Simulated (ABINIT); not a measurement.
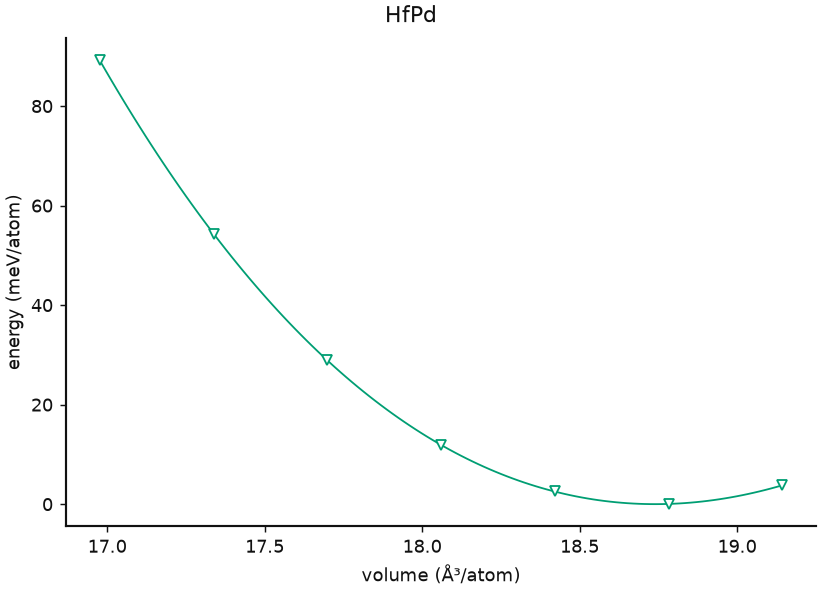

The plot gives the computed energy against volume for HfPd, space group Pm-3m (No. 221).

Structure:
```xyz
2
Lattice="3.3056 0.0000 0.0000 0.0000 3.3056 0.0000 0.0000 0.0000 3.3056" Properties=species:S:1:pos:R:3 pbc="T T T"
Hf    0.0000    0.0000    0.0000
Pd    1.6528    1.6528    1.6528
```

Method: plane-wave DFT, no spin polarisation; energies at scaled volumes of the given cell, shape and fractions fixed, counted from the fit's minimum, third-order Birch-Murnaghan fit (ABINIT 10.8.3). Level: revPBE.

```
         setting                      value
          k mesh                      8×8×8
     occupations                Fermi–Dirac
  smearing width                    0.05 eV
      potentials           JTH PAW PBE v2.0
     wave cutoff                   625.9 eV
program settings  ecut fine grid 1224.51 eV
```

From this curve and the settings, what does the calculation give for the pressure at the same points?

The pressure falls from 17.38 GPa at volume 16.98 Å³/atom to −3.21 GPa at 19.14 Å³/atom, and changes sign near 18.71 Å³/atom.

```
volume (Å³/atom)  pressure (GPa)
           16.98           17.38
           17.34           13.01
           17.70            9.08
           18.06            5.52
           18.42            2.33
           18.78           -0.58
           19.14           -3.21
```

Caveats: pressures at fixed basis lie under the slope of the energies.

Run time: the revPBE equation of state behind this (2 atoms in its input) took 6.4 min of wall time on one thread of Arm Neoverse V1. Command: `abinit run.abi > log 2>&1`. The host was shared with other jobs, which can slow a run.
